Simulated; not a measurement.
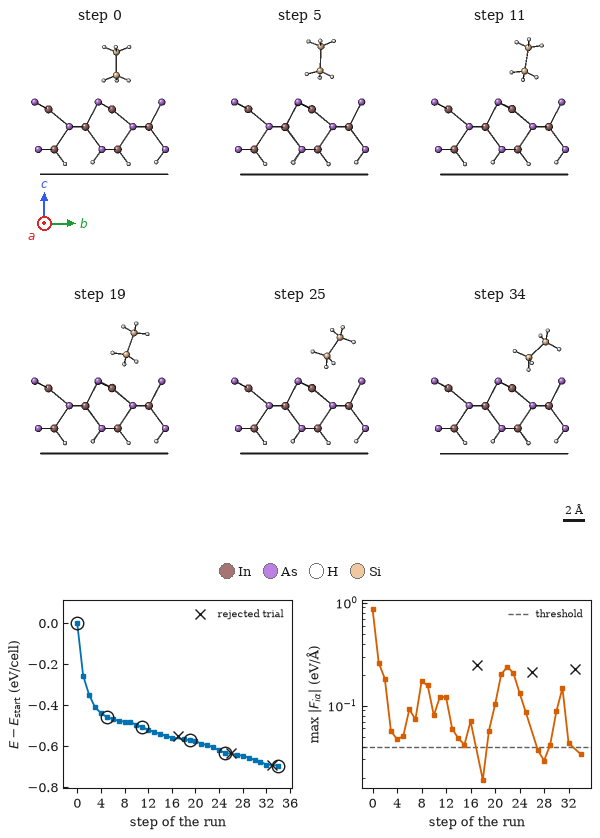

Frames of a constrained relaxation of a slab of composition In6SiAs6H7 (cut from the F-43m phase), marked on the history of the run. A ball-and-stick model of the cell of the calculation, outlined in the plane, without the vacuum (origin shifted), seen along the a axis.

Case: 1 Si2H6 a cell, upright, over a hollow In-In-As site. The slab is the (1 1 0) face of InAs with Si2H6 on it. 8 atoms are held fixed.

Theory: DFT PBE+D3(BJ), scalar-relativistic, plane waves, PAW. (plane-wave cutoff 420 eV; k-point mesh 2 × 2 × 1; occupations gaussian; smearing width 0.1 eV; no spin polarisation; dipole correction; atoms relaxed in a fixed cell; force threshold 0.04 eV/Å; at most 100 steps)

### What happens along the run?

The atom that moves furthest is an H atom (4.04 Å at 77° to the normal (−c side)). By element the largest moves are H 4.04 Å, Si 3.25 Å, In 0.04 Å, As 0.03 Å. The cell doesn't change. Near-neighbour distances that change, for instance: As–Si 3.197 → 3.924 Å, Si–Si 2.233 → 2.346 Å, H–Si 1.470 → 1.514 Å, As–In 2.632 → 2.622 Å. Bond angles that change, for instance: Si–Si–H 109.4° → 114.4°, H–Si–H 109.5° → 107.1°, Si–Si–H 109.4° → 107.1°. After 31 accepted moves (34 points after the start) the energy has fallen by 0.694 eV per cell of the calculation. Largest force component left free by the constraints: 0.87 eV/Å at the start, 0.034 eV/Å at the end. The line search rejected the trial steps at points 17, 26, 33 of the run, counted from 0. The forces were under the threshold at step 18 (counted from 0), but the run went on from there. The run took 12 min on 8 threads of Intel(R) Xeon(R) Platinum 8488C (Sapphire Rapids), with other jobs on the host, peak memory 11 GiB. From step 0 to 5: H atoms move most (0.75 Å), energy −0.457 eV per cell of the calculation. From step 5 to 11: H atoms move most (0.97 Å), energy −49.9 meV per cell of the calculation. From step 11 to 19: an H atom moves most (1.16 Å), energy −63.6 meV per cell of the calculation. From step 19 to 25: an H atom moves most (1.05 Å), energy −61.4 meV per cell of the calculation. From step 25 to 34: an H atom moves most (1.01 Å), energy −62.6 meV per cell of the calculation.

```csv
step,"E − E(0), meV/atom","largest force component, eV/Å",note
0,0.00,0.8682,
1,-6.38,0.2610,
2,-8.70,0.1827,
3,-10.22,0.0566,
4,-10.95,0.0471,
5,-11.42,0.0504,
6,-11.67,0.0921,
7,-11.88,0.0735,
8,-11.97,0.1719,
9,-12.01,0.1571,
10,-12.39,0.0804,
11,-12.66,0.1221,
13,-13.25,0.0595,
14,-13.49,0.0480,
15,-13.70,0.0418,
16,-13.94,0.0705,
18,-14.11,0.0190,
19,-14.25,0.0572,
20,-14.32,0.1026,
21,-14.69,0.2012,
23,-15.10,0.2065,
24,-15.47,0.1327,
25,-15.79,0.0867,
26,-15.78,0.2121,rejected
28,-16.15,0.0292,
29,-16.37,0.0417,
30,-16.64,0.0878,
31,-16.88,0.1484,
33,-17.21,0.2285,rejected
34,-17.35,0.0337,
```
